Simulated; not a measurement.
# Calculations on AlGaP₂ and related structures

## 1. Relaxation

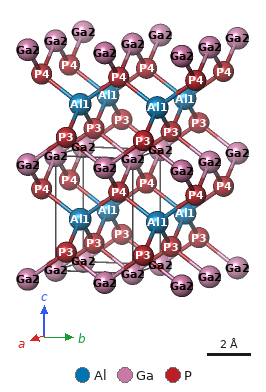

This is the input geometry for a relaxation of crystalline AlGaP$_{2}$ (set up in P-4m2). Style: ball-and-stick. Shown: the cell of the calculation, repeated 2 × 2 × 2 with one cell outlined, slightly off an axis.

Method: DFT PBE, scalar-relativistic, plane waves, PAW.

Input
```yaml
crystal:
  lattice:
    - [3.86549234, 0.0, 0.0]
    - [0.0, 3.86549234, 0.0]
    - [0.0, 0.0, 5.45560781]
  atoms:
    - { symbol: Al, position: [0.5, 0.5, 0.5] }
    - { symbol: Ga, position: [0.0, 0.0, 0.0] }
    - { symbol: P, position: [0.0, 0.5, 0.2503912] }
    - { symbol: P, position: [0.5, 0.0, 0.7496088] }
basis:
  ecutwfc: 420
kpoints:
  mp_grid: { grid: [8, 8, 6] }
hamiltonian:
  xc: pbe
scf:
  occupations: { method: gaussian, width: 0.02 }
output:
  forces: true
  stress: true
  eigenvalues: true
relax:
  adjacent_minimum: "off"
  f_tol: 0.005
  max_steps: 80
  cell: { stress_tol: 0.05 }
```

Run as
```bash
dft run input.yaml --threads 4 --pin off --max-ram 9216MiB --backend cpu --events-out ev --progress --plain --runs-dir out
```

> What does the optimiser find from here?

After 2 accepted moves (3 points after the start) the energy has fallen by 3.2 meV per atom. Largest force component: 0.051 eV/Å at the start, 0.0015 eV/Å at the end. Pressure: 2.06 GPa at the start and 0.03 GPa at the end. At 1 point the geometry stayed and the basis and grid were re-selected for the new cell (energy shift of 0.1 meV per atom at most each time). The largest moves relative to the cell, 0.004 Å, are those of P3 and P4. P3 goes along +c. Al and Ga stay in place. The drawn cell changes as follows: a = b 3.865 → 3.896 Å (+0.8 %), c 5.456 → 5.502 Å (+0.9 %); the volume changes by +2.5 %. Among the contacts that change: Ga2–P3 2.367 → 2.388 Å, Al1–P3 2.364 → 2.381 Å. The space group stays P-4m2 (No. 115).

Step by step:

```tsv
step	E − E(0), meV/atom	largest force component, eV/Å	pressure, GPa	volume, Å³/atom	note
0	0.00	0.0514	2.06	20.379	
1	-2.93	0.0123	0.53	20.749	
2	-3.13	0.0015	0.02	20.879	
3	-3.24	0.0015	0.03	20.879	same geometry, new basis
```

The end point in the same view:

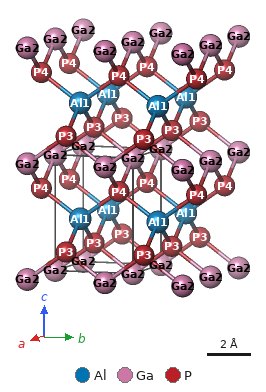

## 2. Relaxation

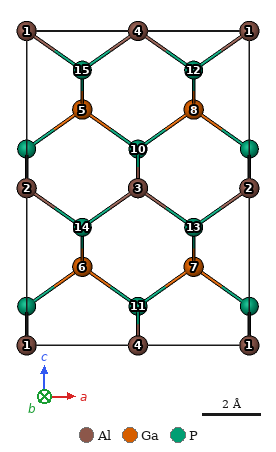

A defect cell of composition Al$_{4}$Ga$_{4}$P$_{7}$, before the relaxation. The picture is a ball-and-stick view of the conventional cell (2 times the calculation's cell) (origin shifted), seen along the b axis. Lengths and directions refer to the drawn axes.

Case: P vacancy, atoms relaxed.

Method: DFT PBE, scalar-relativistic, plane waves, PAW.

The input:
```yaml
crystal:
  lattice:
    - [3.8960751457, 3.8960751457, 5.5019999399]
    - [3.8960751457, -3.8960751457, -5.5019999399]
    - [-3.8960751457, 3.8960751457, -5.5019999399]
  atoms:
    - { symbol: Al, position: [0.5, 0.5, 0.5] }
    - { symbol: Al, position: [0.5, 0.0, 0.0] }
    - { symbol: Al, position: [0.0, 0.0, 0.5] }
    - { symbol: Al, position: [0.0, 0.5, 0.0] }
    - { symbol: Ga, position: [0.0, 0.5, 0.5] }
    - { symbol: Ga, position: [0.0, 0.0, 0.0] }
    - { symbol: Ga, position: [0.5, 0.0, 0.5] }
    - { symbol: Ga, position: [0.5, 0.5, 0.0] }
    - { symbol: P, position: [0.75, 0.3744217232, 0.1244217232] }
    - { symbol: P, position: [0.25, 0.3744217232, 0.6244217232] }
    - { symbol: P, position: [0.25, 0.8744217232, 0.1244217232] }
    - { symbol: P, position: [0.25, 0.3755782768, 0.1255782768] }
    - { symbol: P, position: [0.25, 0.8755782768, 0.6255782768] }
    - { symbol: P, position: [0.75, 0.8755782768, 0.1255782768] }
    - { symbol: P, position: [0.75, 0.3755782768, 0.6255782768] }
basis:
  ecutwfc: 420
kpoints:
  mp_grid: { grid: [4, 4, 4] }
hamiltonian:
  xc: pbe
scf:
  occupations: { method: gaussian, width: 0.05 }
output:
  forces: true
  stress: true
  eigenvalues: true
  write_density: true
  write_potential: true
  elf: true
  volumetric_format: npy
relax:
  adjacent_minimum: "off"
  f_tol: 0.02
  max_steps: 50
```

Command:
```bash
dft run input.yaml --threads 4 --pin off --max-ram 9216MiB --backend cpu --events-out ev --progress --plain --runs-dir out
```

Where does the relaxation end?

The largest moves, 0.19 Å, are those of Ga6 and Ga7. Ga6 goes along [−2 0 −1]. By element the largest moves are Ga 0.19 Å, Al 0.08 Å, P 0.06 Å. The cell stays as it was. Near-neighbour distances that change, for instance: Ga6–P12 2.388 → 2.449 Å, Ga6–P11 2.388 → 2.439 Å, Al1–P12 2.381 → 2.369 Å, Ga5–P10 2.388 → 2.400 Å. Bond angles that change, for instance: Ga6–P11–Ga7 109.3° → 120.0°, Al1–P10–Al3 109.8° → 104.4°, P11–Ga6–P12 109.6° → 104.7°. Over 7 accepted moves (8 points after the start) the energy falls by 67.4 meV per cell of the calculation. The largest force component goes from 0.34 to 0.0062 eV/Å. 1 step only repeated the SCF at the same geometry. Cost: 2 min on 4 threads of Arm Neoverse V1 (shared host), peak memory 0.99 GiB.

History of the run:

```
step  E − E(0), meV/atom  largest force component, eV/Å                         note
   0                0.00                         0.3403                             
   1               -3.42                         0.1088                             
   2               -3.76                         0.0435                             
   3               -3.94                         0.0429                             
   4               -4.27                         0.0276                             
   5               -4.36                         0.0258                             
   6               -4.47                         0.0263                             
   7               -4.50                         0.0062                             
   8               -4.50                         0.0062  same geometry, SCF repeated
```

The end point in the same view:

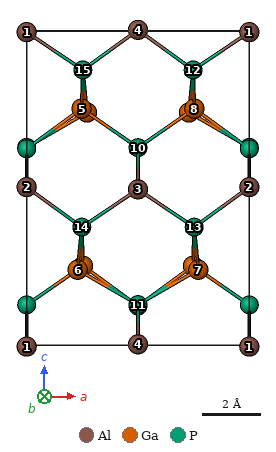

Limits of the set-up: the periodic images lie only 7.8 Å apart, so the values are limited by the cell's size.

## 3. Vacancy jump

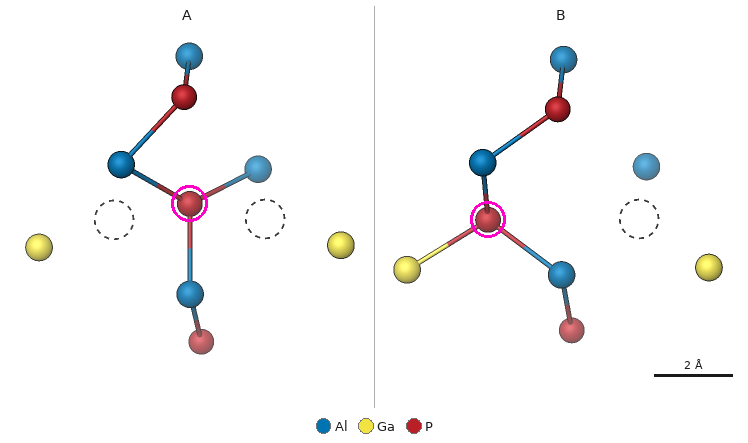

A vacancy jump of phosphorus in AlGaP$_{2}$ (P-4m2 phase), in a neutral cell with 15 atoms, whose images lie 7.8 Å apart. One frame is the relaxed vacancy; in the other the neighbouring P atom (ringed) was set half-way along its jump of 3.88 Å and all atoms were relaxed in the symmetry of that start. Dashed circles mark empty sites. The picture is a ball-and-stick view of the slice 3.8 Å thick through the jump, out to 4.3 Å from its middle, seen across the jump.

The calculation used DFT PBE, scalar-relativistic, plane waves, PAW. Settings: plane-wave cutoff 420 eV; k-point mesh 4 × 4 × 4; occupations gaussian; smearing width 0.05 eV; no spin polarisation; atoms relaxed in a fixed cell; force threshold 0.02 eV/Å.

### What does the half-way point cost?

Frame A is the half-way start after relaxation. It lies 1.69 eV above the relaxed vacancy. The atom stays half-way, bowed 0.40 Å off the straight line. The symmetry of the start was kept and can hold it there, so for a path with one hump at the middle this is the barrier or an upper bound to it. There it has 3 Al as nearest neighbours, the closest at 2.32 Å. Both cells are metallic on the mesh.

Limits of the set-up: the periodic images lie only 7.8 Å apart, so the values are limited by the cell's size.
